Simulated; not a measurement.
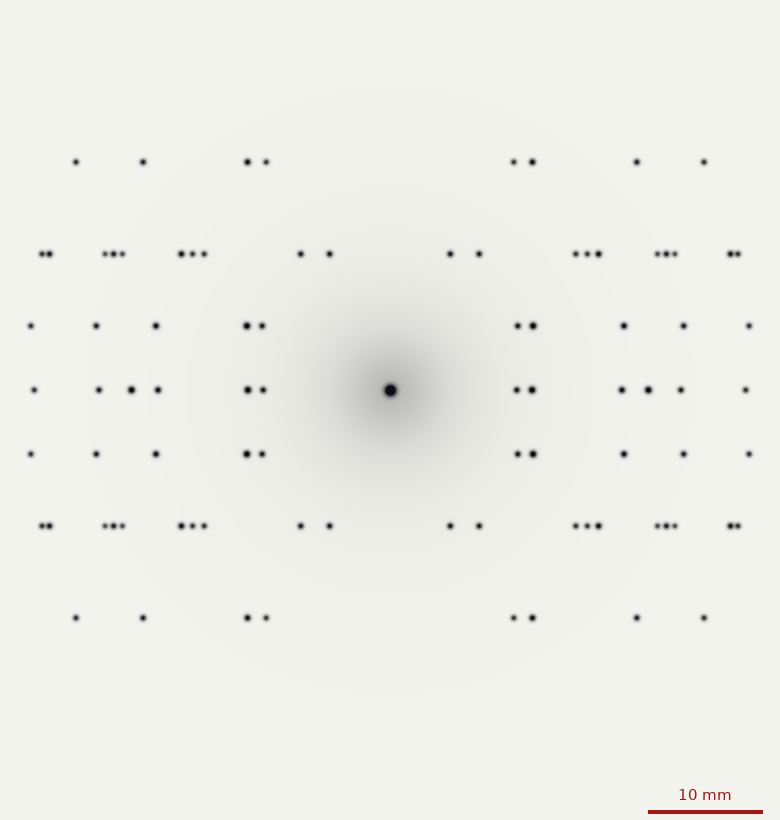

Simulated X-ray rotation photograph: Cu Kα radiation (λ = 1.5418 Å), cylindrical film of radius 30.0 mm unrolled, rotation axis vertical and normal to the beam, kinematic intensities without Lorentz or polarisation factors, the film spanning ±63° about the beam; spots down to d = 1.51 Å.

What lattice repeat along the rotation axis do the layer lines give?

The first layer line lies 5.7 mm from the equator, so tan ν = 0.189, sin ν = 0.186 and the period is λ/sin ν = 8.29 Å. Further lines follow at 12.0, 20.2 mm.

The crystal is K, space group Pm-3n (No. 223), a = 8.29 Å. Structure: coordinates from a relaxation with DFT PBEsol, scalar-relativistic, plane waves, PAW.

About which axis was it rotated?

About [001] (or an equivalent direction), whose length in the conventional cell is 8.291 Å.

Timing: the PBEsol cell relaxation behind this (8 atoms in its input) took 75 s (wall time) on one thread (processor not recorded). The program was a development build.
